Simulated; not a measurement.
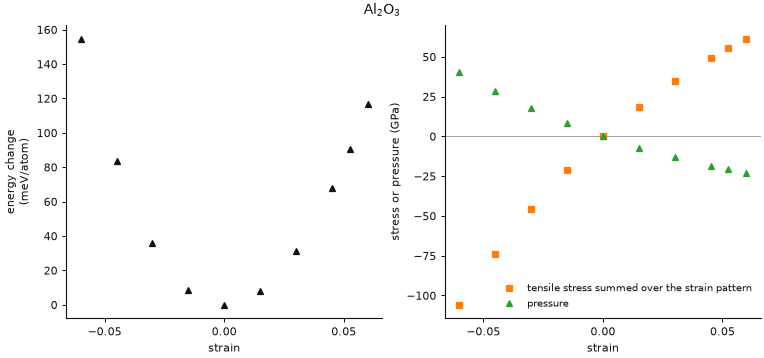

The figure shows the energy change, tensile stress summed over the strain pattern and pressure against strain for Al₂O₃, space group R-3 (No. 148).

Cell as given: a = 5.259 Å, b = 5.259 Å, c = 5.259 Å, α = 54.33°, β = 54.33°, γ = 54.33°; 10 atoms.

Calculation: homogeneous strain of a crystal along one Voigt pattern with engineering shear, fractional coordinates fixed, by plane-wave density functional theory with PAW datasets, free energies less that of the undisturbed cell, pressure positive in compression; scalar-relativistic. Level: r2SCAN, no spin polarisation.

wave cutoff 500 eV; k mesh 6×6×6; occupations Gaussian; smearing width 0.05 eV; k shift (0, 0, 0) (mesh steps); start relaxed; strain pattern (1, 1, 0, 0, 0, 0) (xx yy zz yz xz xy with engineering shear).

Tabulate the plotted points.

```tsv
strain	energy change (meV/atom)	tensile stress summed over the strain pattern (GPa)	pressure (GPa)
-0.0600	155	-106	40.5
-0.0450	84	-74	28.2
-0.0300	36	-46	17.5
-0.0150	9	-21	8.1
0.0000	0	0	0.0
0.0150	8	19	-7.1
0.0300	31	35	-13.2
0.0450	68	49	-18.5
0.0525	91	55	-20.8
0.0600	116	61	-23.0
```

Run times: 10 of the runs behind this (r2SCAN single point; inputs of 10 atoms) took 9.8 to 14 s of wall time each (median 11 s), on 2 threads of Arm Neoverse V1 or Arm Neoverse V2. The hosts were shared, so the times are rough. The program was a development build.
